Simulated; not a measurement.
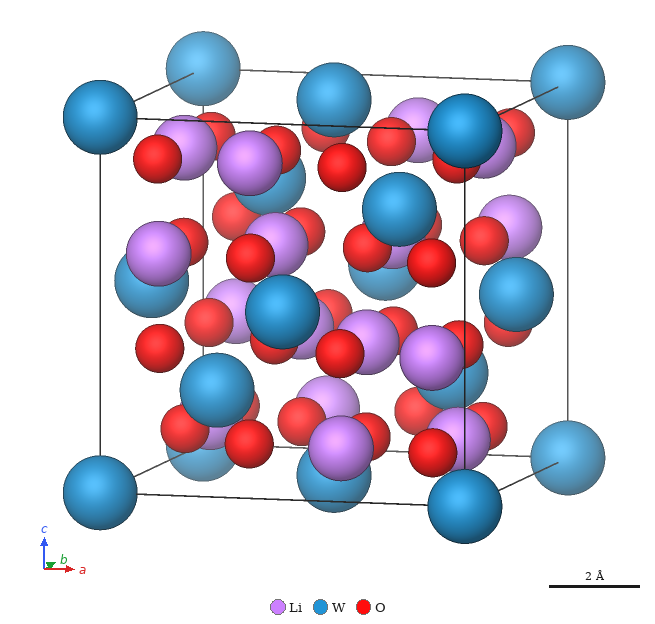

Drawn in the spheres-only manner and seen slightly off an axis. The conventional unit cell is outlined; an atom on or near a face, edge or corner is repeated at each equivalent position.

Li$_{2}$WO$_{4}$, space group Fd-3m (No. 227), a = 8.45 Å, b = 8.45 Å, c = 8.45 Å, α = 90.00°, β = 90.00°, γ = 90.00°.

Electronic-structure method: DFT PBE+U+D3(BJ), scalar-relativistic, plane waves, PAW. Parameters: E_cut = 420 eV, k-points about 0.32 Å⁻¹ apart, Gaussian smearing of 0.02 eV, U_eff = 6.20 eV on W d, no spin polarisation.

What is the electronic character?

An insulator at this level, with a gap of 4.84 eV on the k-mesh (the true edges may lie between mesh points, so the gap can be somewhat smaller).

The structure comes from a structure based on an entry of the Crystallography Open Database. The geometry was optimised with DFT PBE+U+D3(BJ), scalar-relativistic, plane waves, PAW.

Time and hardware: the PBE+U+D3(BJ) cell relaxation behind this (14 atoms in its input) took 6.6 s on 2 threads of Arm Neoverse V2, with a peak memory of 0.49 GiB. The host was shared, and the program was a development build.
